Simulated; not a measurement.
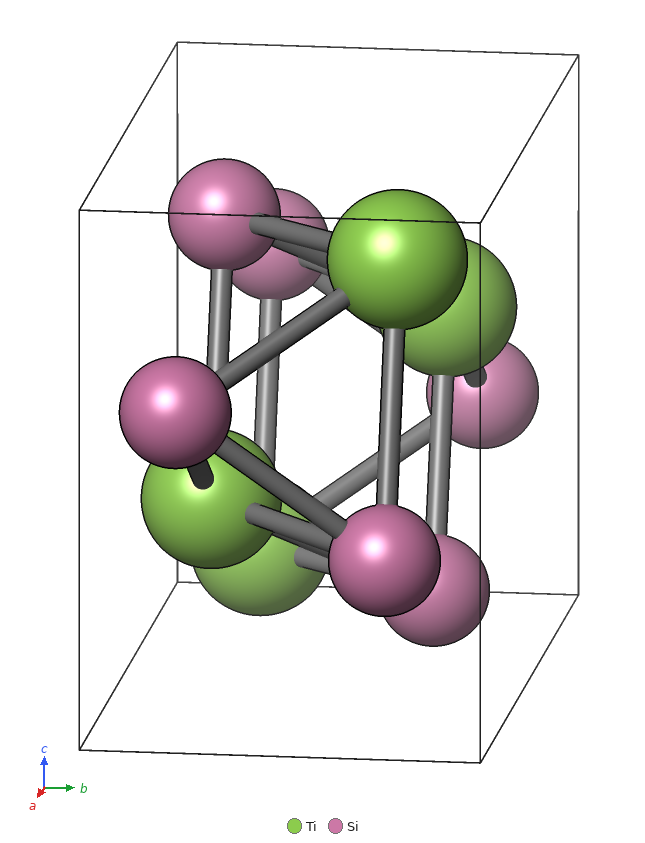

We look at a ball-and-stick model of the crystal from a general direction. The conventional unit cell is outlined; an atom on or near a face, edge or corner is repeated at each equivalent position.

The box has a = 6.502 Å, b = 3.635 Å, c = 4.988 Å, α = 90.00°, β = 90.00°, γ = 90.00°.

Sticks join Si–Si up to 2.58 Å, Si–Ti up to 3.23 Å (cut-off distances).

Q: Read off the composition.

A: TiSi. The cell holds 4 Ti, 4 Si, counting shared atoms by their share.

Q: Space group?

A: Pnma (No. 62), with Ti on 4c and Si on 4c.

Q: In how many dimensions do the bonds extend?

A: The bonds build a three-dimensional framework.

Provenance: a structure listed in the Materials Project. The final geometry of a relaxation with DFT r2SCAN, scalar-relativistic, plane waves, PAW is shown.

Timing: a run of the r2SCAN cell relaxation behind this (8 atoms in its input) took 5.9 min on 2 threads of AMD EPYC (Zen 3), with a peak memory of 0.98 GiB. The host was shared, so the time is rough. The program was a development build.
